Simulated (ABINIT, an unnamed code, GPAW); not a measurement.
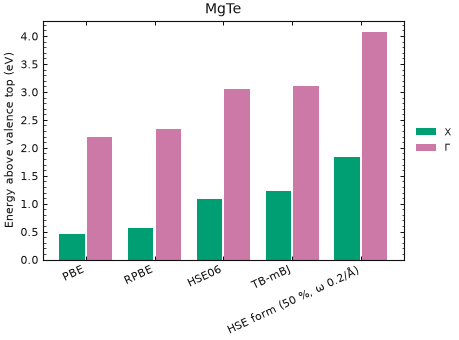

Lowest conduction level at each named k point, counted from the valence-band top at Γ, by several methods on one cell of rocksalt MgTe, space group Fm-3m, 2 atoms in the primitive cell; cubic a = 5.945 Å. All runs are without spin-orbit coupling and carry no moments.

```csv
method,program,X (eV),Γ (eV)
PBE,unnamed code,0.46,2.20
RPBE,unnamed code,0.56,2.33
HSE06,unnamed code,1.08,3.06
TB-mBJ,ABINIT,1.22,3.11
"HSE form (50 %, ω 0.2/Å)",unnamed code,1.83,4.07
```

**Estimate the G0W0@PBE values. It was run as: PBE, GPAW PAW data sets (gpaw-data 1.2.1), 4×4×4 k mesh, 600 eV cutoff, Fermi-Dirac smearing of 0.001 eV (GPAW 26.7.0), G0W0 with response cutoff 250 eV, frequency model plasmon pole and response bands 471, extrapolated in the response cutoff.**

It starts from PBE, whose row gives 0.46 eV at X in another program. G0W0@PBE gives 1.22 eV at X and 3.23 eV at Γ, which is +0.76 eV from PBE at X.

**How do the methods rank at X?**

From low to high: PBE 0.46, RPBE 0.56, HSE06 1.08, TB-mBJ 1.22, G0W0@PBE 1.22, HSE form (50 %, ω 0.2/Å) 1.83 eV. Too close to rank are HSE06 against TB-mBJ (different programs, potentials, meshes and cutoffs) and TB-mBJ against G0W0@PBE (different programs, potentials, meshes and cutoffs).

**Do the methods agree on which of these conduction levels is lowest?**

Yes: all put it at X.

Settings. PBE: unnamed-code PAW, 8×8×8 k mesh, 420 eV cutoff, Fermi-Dirac smearing of 0.05 eV (unnamed code). RPBE: unnamed-code PAW, 8×8×8 k mesh, 420 eV cutoff, Fermi-Dirac smearing of 0.05 eV (unnamed code). HSE06: unnamed-code PAW, 6×6×6 k mesh, 420 eV cutoff, Fermi-Dirac smearing of 0.05 eV (unnamed code). TB-mBJ: JTH PAW LDA v2.0, 8×8×8 k mesh, 626 eV cutoff, Fermi-Dirac smearing of 0.05 eV (ABINIT 10.8.3 (patched build)). HSE form (50 %, ω 0.2/Å): unnamed-code PAW, 4×4×4 k mesh, 420 eV cutoff, Fermi-Dirac smearing of 0.05 eV (unnamed code).

These are six of the 22 methods that were run on this cell. The runs come from different programs and meshes, which adds differences of its own. Spin-orbit coupling is left out, which matters for Te. The usual form of MgTe is wurtzite or NiAs-type. RPBE, HSE06, TB-mBJ and HSE form (50 %, ω 0.2/Å): the PAW data sets were made with another functional. LDA, GGA and most meta-GGA functionals understate gaps. HSE06: the k mesh is thin for exact exchange. TB-mBJ: the constant c of TB-mBJ comes from the pseudo density here, which moves gaps by up to 0.3 eV between sets of potentials. G0W0@PBE: the k mesh is coarse, so the values aren't converged. G0W0@PBE: the quasiparticle gap is taken among the few k points that were corrected. G0W0@PBE: the long-wavelength limit can be off by a per cent or two. HSE form (50 %, ω 0.2/Å): the k mesh is coarse, so the values aren't converged, least of all with exact exchange. Shares of exact exchange of 40 % or more usually overstate gaps.

Time and hardware (inputs of 2 atoms): PBE single point in the unnamed code, 0.52 s on 2 threads; RPBE band structure in the unnamed code, 2.1 s on 2 threads; HSE06 band structure in the unnamed code, 58 s on one NVIDIA H100 GPU, with 2 threads. Each time covers all that its run computed. The hosts were shared, and the unnamed code was a development build.
